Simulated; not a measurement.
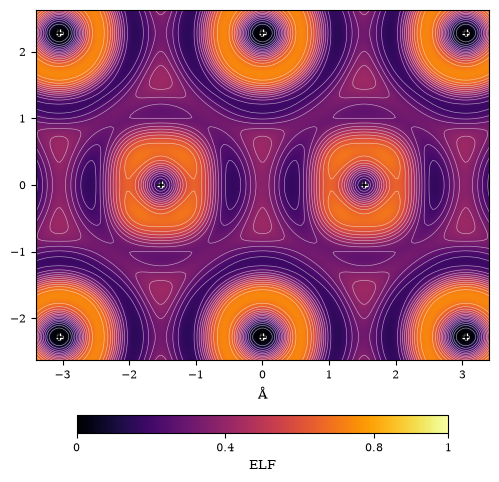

The ELF on a plane through atoms (crosses mark nuclei in the plane).

Computed with DFT, PBE, PAW with the program's default frozen-core files, scalar-relativistic.

Candidates:
A. MnPt, a = 2.87 Å, b = 2.87 Å, c = 3.71 Å, α = 90.00°, β = 90.00°, γ = 90.00°. Space group P4/mmm; computed pressure about −26 GPa in this cell; computed without spin polarisation.
B. TaRu, a = 3.05 Å, b = 3.05 Å, c = 3.39 Å, α = 90.00°, β = 90.00°, γ = 90.00°. Space group P4/mmm; computed pressure about 3 GPa in this cell; the program warned that a starting moment wasn't kept; spin-polarised, but the moments vanished.
C. Gd, a = 3.65 Å, b = 3.65 Å, c = 26.71 Å, α = 90.00°, β = 90.00°, γ = 120.00°. Space group R-3m; a structure from a database of computed crystals, not necessarily the ambient phase; spin-polarised.

**Which candidate gave the map?**

Candidate B: TaRu on the (101̄) plane of the conventional cell, which holds Ta and Ru. Ta–Ru (2.74 Å): the ELF is about 0.30 at the midpoint. Ta–Ta (3.05 Å): the ELF is about 0.30 at the midpoint.

Cost: 3 timed runs behind this (inputs of 2 to 3 atoms) needed 5.1 s to 1.7 min of wall time each, on 1 to 2 threads of Arm Neoverse V1 or Arm Neoverse V2. The hosts were shared with other jobs. The program was a development build.
